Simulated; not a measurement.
# Single-point calculation of Ti$_{2}$O

System: Ti$_{2}$O (P-3m1, 3 atoms in the cell).
Method: DFT, PBEsol, PAW with the program's default frozen-core files, scalar-relativistic; levels and slopes on a fine mesh, independent-particle optical spectra, no spin polarisation.

The structure derives from an entry of the Crystallography Open Database. It belongs to a series of runs on one base structure; here: PAW files in place of LAPW. Figures and captions count atoms from 1; the log counts them from 0 in places.

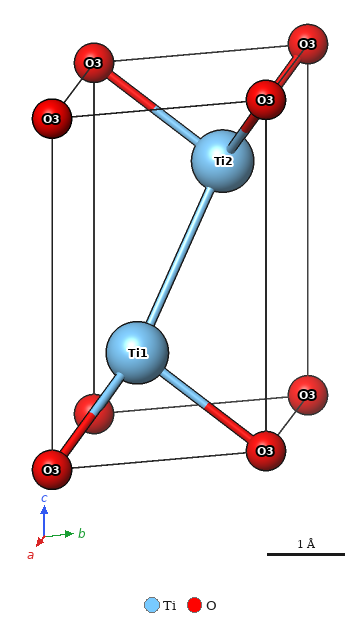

**Figure 1.** The structure (ball-and-stick view of the cell of the calculation, seen slightly off an axis; atoms are numbered from 1 in the order of the input). An atom can appear more than once, as a periodic image.

**The input**
```yaml
crystal:
  lattice:
    - [2.95304912245, 0.0, 0.0]
    - [-1.47652456123, 2.55741555867, 0.0]
    - [0.0, 0.0, 4.7257547526]
  atoms:
    - { symbol: Ti, position: [0.666666666667, 0.333333333333, 0.262479263268] }
    - { symbol: Ti, position: [0.333333333333, 0.666666666667, 0.737520736732] }
    - { symbol: O, position: [0.0, 0.0, 0.0] }
kpoints:
  mp_grid: { grid: [12, 12, 8] }
scf:
  occupations: { method: fermi_dirac, width: 0.1 }
hamiltonian:
  xc: pbesol
  pseudopotentials: { kind: paw }
output:
  forces: true
  stress: true
  eigenvalues: true
  eigenstates:
    nscf_kmesh: { grid: [18, 18, 10] }
    de_dk: true
    e_range: [-14, 14]
  optics:
    e_range: [0, 30]
    de: 0.2
    sigma: 0.2
    bands: { spectra_wanted_up_to: 30 }
    nscf_kmesh: { grid: [18, 18, 10] }
    drude_damping: 0.05
checkpoint:
  write: ck
  write_wavefunctions: false
```

Command:
```bash
dft run input.yaml --threads 2 --pin off --max-ram 6144MiB --backend cpu --events-out ev --progress --plain --runs-dir out
```

**Log**
```
Engine: dft, x86_64-unknown-linux-gnu
Pseudopotentials: kind: paw
Pseudopotential: Ti, paw, valence charge 12, recommended cutoff 420 eV (normal), Ti.paw
Pseudopotential: O, paw, valence charge 6, recommended cutoff 420 eV (normal), O.paw
Functional definition: PBEsol
  exchange = pbesol_x
  correlation = pbesol_c
Crystal: 3 atoms, lattice volume = 35.690 Å³
Basis set: ecut = 420 eV, 687 PW (Γ), exchange–correlation on 40×40×64 points (8 copies of the dense FFT grid, shifted against one another)
Bands: 19, of which v1, the nominal top of the filled ones, is band 15 counted from 1 (14 counted from 0)
Symmetry: 12 space group operations
Space group: P-3m1 (ITA 164), of the structure as read, at distance tolerance 3.3e-5 Å
k-points: 131 of 1152
Non-local potential: Ti, projectors of the file, l = 0: 3, l = 1: 2, l = 2: 3, l = 3: 1
Non-local potential: O, projectors of the file, l = 0: 2, l = 1: 2, l = 2: 1
PAW form: soft (Blöchl's): semilocal exchange-correlation on the pseudo side does not see the compensation charge
PAW frozen core: Ti, regenerated for the run's functional, and the local potential with it (the file was generated under x = pbe(κ = 0.804, μ = 0.2195149727645171), c = pbe(β = 0.06672455060314922))
PAW frozen core: O, regenerated for the run's functional, and the local potential with it (the file was generated under x = pbe(κ = 0.804, μ = 0.2195149727645171), c = pbe(β = 0.06672455060314922))
PAW one-centre angular grid: Ti, 590 points (default); XC on 64 Gauss nodes
PAW one-centre angular grid: O, 110 points (default); XC on 64 Gauss nodes
Initial density: superposition of atomic densities (neutral atoms: chi_scale 0, normalization atom), corrected by the library's trained network
Initial wavefunctions: pseudopotential atomic-orbital guess
Functional: x = pbesol(κ = 0.804, μ = 0.12345679012345678), c = pbesol(β = 0.046)
SCF iter   1: F=—  HF=-5511.853399 eV  |F-HF|=—  |Δ(HF+E_count)|=         —  Δρ=1.34e-2  dr2=5.38e-2  ethr=1.77e-3  ⟨swp⟩=4.2  Hψ=9401  notcnv=0
preconditioner: auto → none  [metal: Δε(μ)=0.002 eV  Ē_g=8.218 eV  σ=0.100 eV  W_gap=0.01  n_scr=8 (ndim 8)  ℏωp=23.3 eV  f_vac=0.000  D(μ)=1.15/eV (n_scr^D=2)  sad-step TF]
SCF iter   2: F=—  HF=-5511.843036 eV  |F-HF|=—  |Δ(HF+E_count)|=   1.04e-2  Δρ=6.08e-3  dr2=1.46e-2  ethr=1.79e-4  ⟨swp⟩=2.0  Hψ=3941  notcnv=0
SCF iter   3: F=—  HF=-5511.840073 eV  |F-HF|=—  |Δ(HF+E_count)|=   2.96e-3  Δρ=1.12e-3  dr2=7.23e-4  ethr=4.88e-5  ⟨swp⟩=2.0  Hψ=3298  notcnv=0
SCF iter   4: F=—  HF=-5511.839901 eV  |F-HF|=—  |Δ(HF+E_count)|=   1.72e-4  Δρ=3.69e-4  dr2=4.66e-5  ethr=2.41e-6  ⟨swp⟩=2.0  Hψ=4001  notcnv=0
SCF iter   5: F=—  HF=-5511.839870 eV  |F-HF|=—  |Δ(HF+E_count)|=   3.13e-5  Δρ=1.36e-4  dr2=5.72e-6  ethr=1.55e-7  ⟨swp⟩=2.0  Hψ=3817  notcnv=0
SCF iter   6: F=—  HF=-5511.839868 eV  |F-HF|=—  |Δ(HF+E_count)|=   1.42e-6  Δρ=2.76e-5  dr2=1.10e-7  ethr=1.91e-8  ⟨swp⟩=2.6  Hψ=4268  notcnv=0
SCF iter   7: F=—  HF=-5511.839868 eV  |F-HF|=—  |Δ(HF+E_count)|=   1.19e-7  Δρ=4.30e-6  dr2=3.48e-9  ethr=3.65e-10  ⟨swp⟩=2.7  Hψ=4139  notcnv=0
SCF iter   8: F=—  HF=-5511.839868 eV  |F-HF|=—  |Δ(HF+E_count)|=   2.76e-9  Δρ=5.07e-7  dr2=6.02e-11  ethr=1.16e-11  ⟨swp⟩=2.0  Hψ=3163  notcnv=0
SCF iter   9: F=-5511.839868 eV  HF=-5511.839868 eV  |F-HF|=9.09e-13  |Δ(HF+E_count)|=  9.09e-13  Δρ=8.86e-8  dr2=1.09e-12  ethr=1.00e-12  ⟨swp⟩=5.0  Hψ=9870  notcnv=0
SCF 1 converged in 9 iterations: F = -5511.839868 eV  dr2 = 1.09e-12
  greatest PAW one-centre occupation: 0.999 electrons in one spin orbital (limit 2), on the Ti atom at site 1 (counted from 0), in its partial waves of l = 0
NSCF: frozen V_eff on 330 k-points
Optics k sum: 0 of 330 k-points
Optics k sum: 17 of 330 k-points
Optics k sum: 33 of 330 k-points
Optics k sum: 50 of 330 k-points
Optics k sum: 66 of 330 k-points
Optics k sum: 83 of 330 k-points
Optics k sum: 99 of 330 k-points
Optics k sum: 116 of 330 k-points
Optics k sum: 132 of 330 k-points
Optics k sum: 149 of 330 k-points
Optics k sum: 165 of 330 k-points
Optics k sum: 182 of 330 k-points
Optics k sum: 198 of 330 k-points
Optics k sum: 215 of 330 k-points
Optics k sum: 231 of 330 k-points
Optics k sum: 248 of 330 k-points
Optics k sum: 264 of 330 k-points
Optics k sum: 281 of 330 k-points
Optics k sum: 297 of 330 k-points
Optics k sum: 314 of 330 k-points
Optics k sum: 330 of 330 k-points
Optics k sum: 0 of 330 k-points
Optics k sum: 17 of 330 k-points
Optics k sum: 33 of 330 k-points
Optics k sum: 50 of 330 k-points
Optics k sum: 66 of 330 k-points
Optics k sum: 83 of 330 k-points
Optics k sum: 99 of 330 k-points
Optics k sum: 116 of 330 k-points
Optics k sum: 132 of 330 k-points
Optics k sum: 149 of 330 k-points
Optics k sum: 165 of 330 k-points
Optics k sum: 182 of 330 k-points
Optics k sum: 198 of 330 k-points
Optics k sum: 215 of 330 k-points
Optics k sum: 231 of 330 k-points
Optics k sum: 248 of 330 k-points
Optics k sum: 264 of 330 k-points
Optics k sum: 281 of 330 k-points
Optics k sum: 297 of 330 k-points
Optics k sum: 314 of 330 k-points
Optics k sum: 330 of 330 k-points
NSCF: frozen V_eff on 330 k-points
output.optics: what the bands over the 52 summed would add to eps1, eps2 and the energy-loss function is held between a lower and an upper bound (5 Lanczos steps). eps1, eps2 and their loss function (loss_summed_bands) are given on every row as the summed bands alone make them. Along an axis, on a row where the two bounds hold the loss function to about 1 % of the greater of itself and 0.5 % of |1/eps|, its cell (loss_completed) is given, with the completed eps1 and eps2 that it is formed of (a cell that is left empty reads nan in the table and null in the record). The two bounds hold it so along every axis on all 150 rows up to 30.000 eV. The run works to bound the rows up to 30.000 eV and no higher ones: a peak of the loss function over that energy may be left empty with no warning. To have the run work for it, set output.optics.bands.spectra_wanted_up_to to a higher energy. perfect_screening_sum, loss_f_sum_n_eff and, beside carriers, perfect_screening_limit are those of loss_summed_bands: over the bounded function the two sums would run over rows that are not all bounded, and lack what the bands left out lay past the top of the energy grid. Bounded is said of the bands left out alone, which are those that the basis at basis.ecutwfc holds: it says nothing of that cutoff, of the k-point mesh, of what the sum inside its cells errs by (eps2_relative_error), of the factors of all_electron_strengths, nor of how far the SCF is converged. The bands left out are taken at the k-points, and what their mean over the points' cells stands off that by is in neither bound: the run's estimate of it, which the test of a row counts in, is 0.02 % of |eps| at the most among the values given; where the mean stood off by over 0.5 % the points' spread read 0.1 to 3 times that
SCF converged after 9 iterations
Free energy (F): -5511.839868 eV
Harris-Foulkes:  -5511.839868 eV  (|F-HF|=9.09e-13)
Internal energy: -5511.800577 eV  (E = F + TS)
E sigma→0 (E₀):  -5511.820222 eV
Entropy (-TS):   -0.039292 eV (-13.097 meV/atom)
Fermi energy:    15.540808 eV
--- Per-component energies (eV) ---
  E_band       = -253.424631
  E_kinetic    = 723.924790
  E_local      = -1750.687608  (includes V_loc(G=0)·N_el)
  E_nonlocal   = 65.905727
  E_hartree    = 711.667247
  E_xc         = -268.584160
  E_vxc        = -339.715904  (∫ρ·V_xc dr)
  E_paw        = -2197.184156  (= ΣΔE_a)
  E_vpaw       = -376.188727  (= ΣTr[D̂ρ^β])
  E_aug_tail   = 0.002586  (compensation charges beyond the density's cutoff)
  E_ewald      = -2797.159060
  E_core_change = 0.314057  (= ΣΔE_core)
  E_smearing   = -0.039292  (= −TS)
  E_closure    = 0.000000  (closes the sum)
  Σ components = -5511.839868   (vs F -5511.839868, Δ=0.00e0)
--- Forces (eV/Å), atoms counted from 1 ---
  atom   1  Ti    -0.00000000     0.00000000     0.00015761
  atom   2  Ti     0.00000000    -0.00000000    -0.00015761
  atom   3  O     -0.00000000    -0.00000000     0.00000000
  max |Σ_I F_I| component: 4.63e-18 eV/Å
--- Stress (GPa, compression-positive) ---
        0.013338       0.000000       0.000000
       -0.000000       0.013338       0.000000
       -0.000000       0.000000       0.007784
  P = ⅓ Tr σ = 0.0115 GPa (0.115 kbar)
--- Band table (eV; the first three rows and the last of 131) ---
  k-point 0: bands = ["-41.3804", "-41.2421", "-18.1822", "-17.4879", "-17.4879", "-17.3988", "-17.3988", "-17.3719", "-5.6778", "7.6429", "9.1818", "9.1818", "11.8908", "15.5369", "15.7388", "16.1196", "16.1196", "16.5882", "16.5882"]
  k-point 1: bands = ["-41.3755", "-41.2471", "-18.1531", "-17.4852", "-17.4852", "-17.4047", "-17.4015", "-17.4015", "-5.6684", "7.5796", "9.1719", "9.1719", "12.0736", "15.2217", "16.0464", "16.0464", "16.0591", "16.5474", "16.5474"]
  k-point 2: bands = ["-41.3616", "-41.2613", "-18.0696", "-17.4971", "-17.4778", "-17.4778", "-17.4089", "-17.4089", "-5.6456", "7.4394", "9.1486", "9.1486", "12.5609", "14.8378", "15.8479", "15.8479", "16.4271", "16.8032", "16.8032"]
  k-point 130: bands = ["-41.2263", "-41.2263", "-17.9369", "-17.9369", "-17.8637", "-17.8227", "-17.4793", "-17.4793", "-5.1979", "7.6996", "7.6996", "8.4827", "14.2864", "14.8109", "14.8109", "16.6254", "16.6254", "16.8651", "18.4682"]
--- Fermi surface from the table of eigenstates, both spin states counted (twice the sheets' area in a run without spin) ---
  How far the three rows differ hints at the mesh's error and does not bound it.
  reading                E - E_F (eV)   area (Å⁻²)  resistivity times mean free path along x, y, z (Ω·m²), under one mean free path over the surface
  by tetrahedra                0.0257       18.007  2.2670e-15  2.2670e-15  1.1301e-15
  by the states' slopes       -0.0039       18.961  2.1264e-15  2.1264e-15  1.0869e-15
  on every second point        0.0772       14.299  2.8574e-15  2.8574e-15  1.4221e-15
```

**Summary**

| quantity | value |
| --- | --- |
| outcome | converged |
| space group (tolerance 0.01 Å) | P-3m1 (164) |
| electrons treated | 30 |
| free energy | −5511.8399 eV |
| Fermi energy | 15.541 eV |
| pressure | 0.01 GPa |
| largest force (length of the vector) | under 0.001 eV/Å |
| hardware | 2 threads of Intel Xeon (Sapphire Rapids), 192 GiB of memory available, shared host |
| wall time | 4.2 min (CPU time 6.1 min) |
| peak memory | 2.2 GiB |

**Remarks**

The program warns: the optical spectrum is taken on partly filled bands.
